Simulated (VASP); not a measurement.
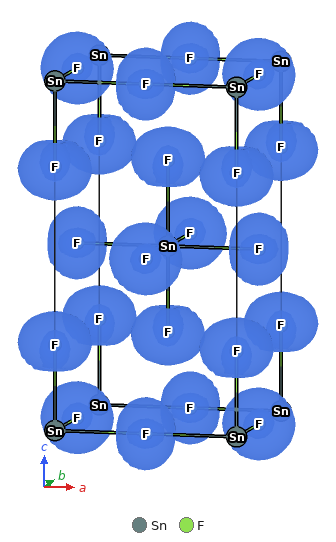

The picture shows: SnF4. Isosurface of the ELF at 0.75 (blue), seen slightly off an axis. Only the valence region is drawn (cores and ρ < 0.01 e/Å³ removed). Sticks mark near contacts.

Space group I4/mmm; started from the measured structure prototype, which need not be the ambient phase; changed on purpose from its base cell (hydrostatic strain +0.5%); not relaxed (largest force 0.6 eV/Å); computed pressure about 7 GPa in this cell.

These are results of DFT, PBE, plane waves, PAW (VASP), not measurements.

```cif
data_structure
_symmetry_space_group_name_H-M 'P 1'
_symmetry_Int_Tables_number 1
_cell_length_a 4.0810
_cell_length_b 4.0810
_cell_length_c 7.7056
_cell_angle_alpha 90.000
_cell_angle_beta 90.000
_cell_angle_gamma 90.000
_cell_volume 128.33
loop_
_atom_site_label
_atom_site_type_symbol
_atom_site_fract_x
_atom_site_fract_y
_atom_site_fract_z
_atom_site_occupancy
Sn1 Sn 0.00000 0.00000 0.00000 1
Sn2 Sn 0.50000 0.50000 0.50000 1
F1 F 0.00000 0.00000 0.24498 1
F2 F 0.50000 0.50000 0.74498 1
F3 F 0.00000 0.00000 0.75502 1
F4 F 0.50000 0.50000 0.25502 1
F5 F 0.00000 0.50000 0.00000 1
F6 F 0.50000 0.00000 0.50000 1
F7 F 0.50000 0.00000 0.00000 1
F8 F 0.00000 0.50000 0.50000 1
```

**Identify the bonds, lone pairs and shells in this picture.**

At this value the surface marks out eight regions wrapped around F (the valence shell of each), counted in one cell of 10 atoms. Any copies at cell faces, edges or corners count once. Profiles from the grid: Sn–F (1.89 Å): the ELF peaks at about 0.75 in the valence shell of F, 0.6 Å from its nucleus, and is about 0.45 at the midpoint. Sn–F (2.04 Å): the ELF peaks at about 0.80 in the valence shell of F, 0.5 Å from its nucleus, and drops to about 0.25 between the two atoms (no localised pair shows between them).

Cost: the PBE single point behind this (5 atoms in its input) took 2.2 min on one MPI rank of Intel Xeon Platinum 8488C. Launch command: `mpirun -np 1 vasp_std`. The host was shared with other jobs.
